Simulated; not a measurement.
TaS₂ (6 atoms in the cell, total charge +0.5), run with an electronic-structure code.

```
crystal:
  lattice:
    - [3.3554081, 0.0, 0.0]
    - [-1.67770405, 2.90587049, 0.0]
    - [0.0, 0.0, 12.24815083]
  atoms:
    - { symbol: Ta, position: [0.0, 0.0, 0.25] }
    - { symbol: Ta, position: [0.0, 0.0, 0.75] }
    - { symbol: S, position: [0.33333, 0.66667, 0.1212] }
    - { symbol: S, position: [0.66666, 0.33333, 0.6212] }
    - { symbol: S, position: [0.33333, 0.66667, 0.3788] }
    - { symbol: S, position: [0.66667, 0.33334, 0.8788] }
  symmetry: { tolerance: 0.0003 }
kpoints:
  mp_grid: { grid: [6, 6, 2], shift: [0, 0, 0] }
magnetization:
  spin_polarized: false
scf:
  occupations: { method: fermi_dirac, width: 0.0187 }
  max_iter: 50
hamiltonian:
  pseudopotentials: { kind: paw }
  xc: r2scan
basis:
  ecutwfc: 500
output:
  forces: true
  stress: true
  eigenvalues: true
total_charge: 0.5
```

Run as:
```bash
dft run input.yaml --threads 1 --pin off --max-ram 2560MiB --backend cpu --events-out ev --progress --plain --runs-dir out
```

Q: How does the iteration go?

A: Converged, in 9 iterations. The residual falls almost steadily, with no more than small rises or pauses. The input holds a fault (a charge that the system can't hold). The SCF closed all the same, which doesn't make the results meaningful for the real system.

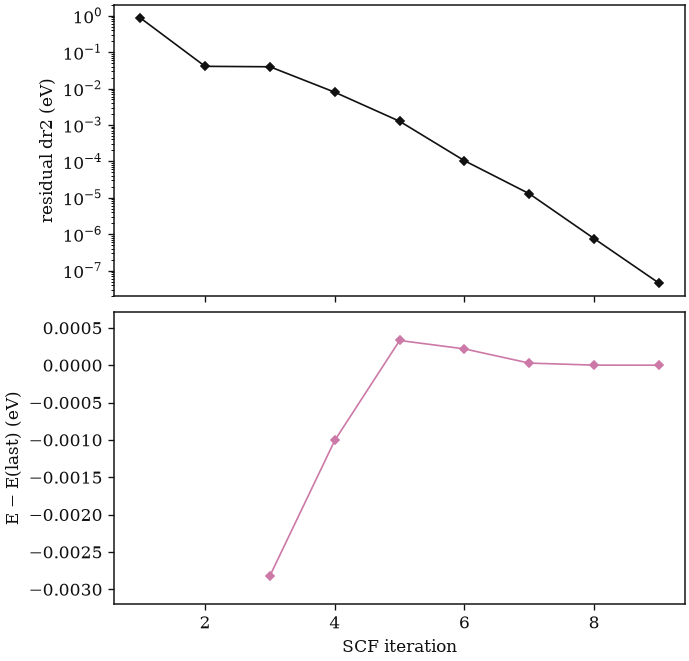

SCF iterations of a calculation: density residual dr2, Harris–Foulkes energy less its last value. The starting density is a sum of atomic densities corrected by a trained network. The first two energies lie far off the scale and aren't drawn.

Cost: the run behind this (6 atoms in its input) took 11 s of wall time on one thread of Arm Neoverse V1. The host was shared with other jobs. The program was a development build.
